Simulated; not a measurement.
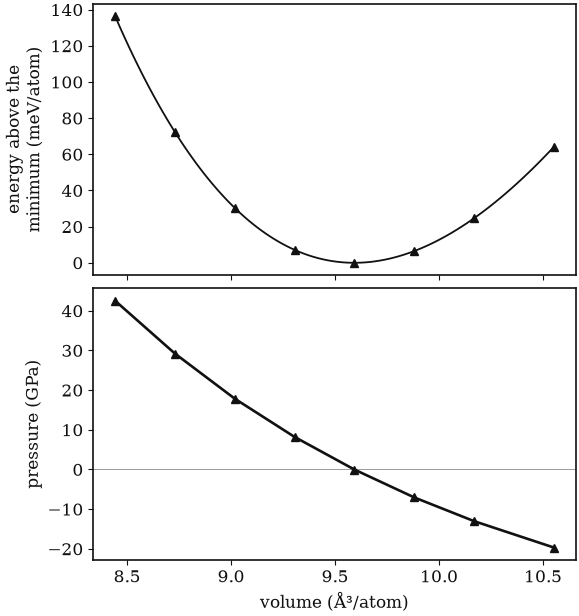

How it was computed, with an electronic-structure code: third-order Birch-Murnaghan fit to density functional energies at scaled volumes of the given relaxed cell, shape and atoms relaxed at each volume (as far as symmetry leaves them free); energies count from the fitted minimum; plane waves with PAW datasets, Γ-centred k mesh. Level: r2SCAN, no spin polarisation.

- wave cutoff: 500 eV
- k mesh: 18×18×14
- occupations: Gaussian
- smearing width: 0.1 eV

Cell as given: a = 2.804 Å, b = 2.804 Å, c = 2.819 Å, α = 90.00°, β = 90.00°, γ = 120.00°; 2 atoms.

Energy above the minimum and pressure against volume for TiO, space group P-6m2 (No. 187).

A third-order Birch–Murnaghan fit gives V0 = 9.59 Å³/atom, B0 = 253 GPa and B′ = 4.3. The energy above the minimum is 136.5 meV/atom at volume 8.442 Å³/atom and 64.1 meV/atom at 10.552 Å³/atom; the lowest computed point is at volume 9.593 Å³/atom (0.0 meV/atom), in a single well. The pressure falls from 42.54 GPa at volume 8.442 Å³/atom to −19.67 GPa at 10.552 Å³/atom, and changes sign near 9.59 Å³/atom. The solid is metallic at every point.

Keep in mind: no spin polarisation, a magnetic state may lie lower.

One of the inputs:
```
crystal:
  lattice:
    - [2.8016567599, 0.0, 0.0]
    - [-1.4008283799, 2.4263059268, 0.0]
    - [0.0, 0.0, 2.8220964119]
  atoms:
    - { symbol: Ti, position: [0.6666666667, 0.3333333333, 0.0] }
    - { symbol: O, position: [0.0, 0.0, 0.5] }
basis:
  ecutwfc: 500
kpoints:
  mp_grid: { grid: [18, 18, 14] }
hamiltonian:
  xc: r2scan
scf:
  occupations: { method: gaussian, width: 0.1 }
output:
  forces: true
  stress: true
  eigenvalues: true
  write_density: true
  write_potential: true
  elf: true
  volumetric_format: npy
relax:
  adjacent_minimum: "off"
  f_tol: 0.005
  max_steps: 80
  cell: { stress_tol: 0.05 }
```

Run as:
```bash
dft run input.yaml --threads 1 --pin off --max-ram 2560MiB --backend cpu --events-out ev --progress --plain --runs-dir out
```

Wall-clock times with 2 atoms in the input, where recorded: r2SCAN fixed-volume relaxation (7 runs), 89 s to 2.3 min each; r2SCAN cell relaxation, 1.9 min. They ran on one thread of AMD EPYC (Zen 3) or Intel Xeon at 2.5 GHz (Skylake/Cascade Lake). Each time covers all that its run computed. The hosts were shared with other jobs. The program was a development build.
